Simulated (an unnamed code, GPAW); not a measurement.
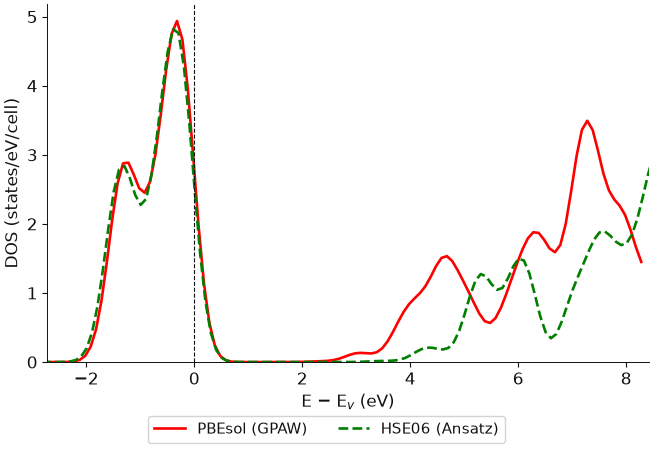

Total densities of states of antifluorite-type Na$_{2}$S, space group Fm-3m, 3 atoms in the primitive cell (cubic a = 6.547 Å), by two methods on the same cell. The DOS curves are built from the levels of the k mesh with Gaussians 0.55 eV wide, which also blur the band edges; ripples of that width can come from the mesh. Each is counted from its own valence-band top.

How do the methods compare?

PBEsol (GPAW) gives a gap of 2.36 eV and HSE06 (unnamed code) gives a gap of 3.46 eV.

Settings. PBEsol (GPAW): PAW data sets generated in the run's folder for this functional, no spin polarisation, no spin-orbit coupling, 7×7×7 k mesh, 800 eV cutoff, Fermi-Dirac smearing of 0.05 eV (GPAW 26.7.0). HSE06 (unnamed code): unnamed-code PAW, no spin polarisation, no spin-orbit coupling, 6×6×6 k mesh, 420 eV cutoff, Fermi-Dirac smearing of 0.05 eV (unnamed code).

Gaps are the smallest over all k points computed. The two runs differ in program as well. HSE06 (unnamed code): the PAW data sets were made with another functional. LDA, GGA and most meta-GGA functionals understate gaps.

Wall-clock times with 3 atoms in the input: HSE06 band structure in the unnamed code, 61 s on one NVIDIA H100 GPU, with 2 threads of AMD EPYC 7R13 (Zen 3). The times give a sense of scale. The hosts were shared, and the unnamed code was a development build.
